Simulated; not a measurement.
System: Cu₄I₃ (distorted or defective cell).

```
CELL_PARAMETERS angstrom
6.07801 0.00000 0.00000
0.00000 -6.07801 0.00000
0.00000 0.00000 -6.07801
ATOMIC_POSITIONS crystal
Cu 0.37459 0.32529 0.32311
Cu 0.66987 0.61990 0.32447
Cu 0.66848 0.32538 0.61824
Cu 0.23244 0.76144 0.76124
I 0.49891 0.49772 0.96319
I 0.49673 0.96410 0.49521
I 0.03117 0.49646 0.49495
```

The program warned that a starting moment wasn't kept; spin-polarised.

All numbers below come from DFT PBE, scalar-relativistic, plane waves, PAW.

**What can the converged valence pseudo-density and electron localisation function tell about the bonding?**

Cu–I (2.56 Å): ρ is about 0.45 e/Å³ halfway, with its minimum of 0.4 e/Å³ about 1.1 Å from Cu; the ELF is about 0.50 at the midpoint.
Cu–I (2.59 Å): the density is about 0.43 e/Å³ at the midpoint, with its minimum of 0.39 e/Å³ about 1.1 Å from Cu; the ELF is about 0.50 at the midpoint.

**Does the calculation make it a metal, or give it a gap?**

It has no gap at the Fermi level in this calculation.

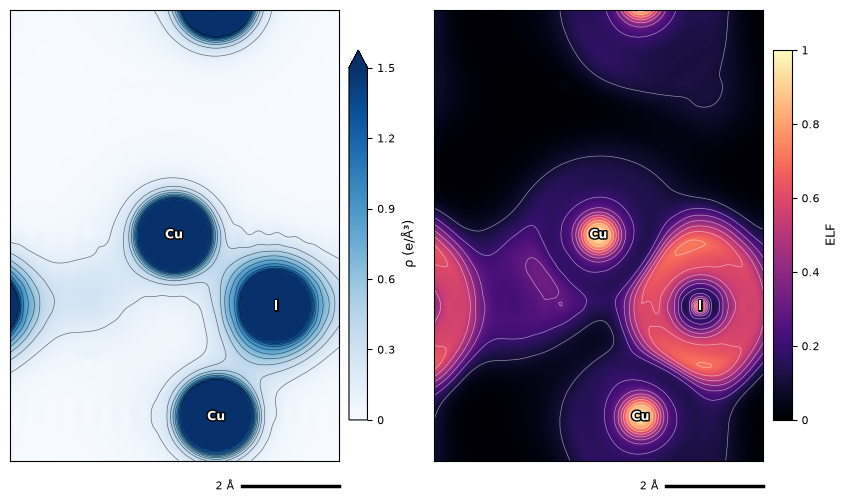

Computed valence pseudo-density and electron localisation function on the (110) plane of the calculation cell, in this order. 

Cost: the PBE relaxation behind this (7 atoms in its input) needed 4.1 min of wall time on 2 threads of Arm Neoverse V1, with a peak memory of 0.69 GiB. Launch command: `dft run input.yaml --threads 2 --pin off --max-ram 5120MiB --backend cpu --events-out ev --progress --plain --runs-dir out`. The host was shared, so the time is rough. The program was a development build.
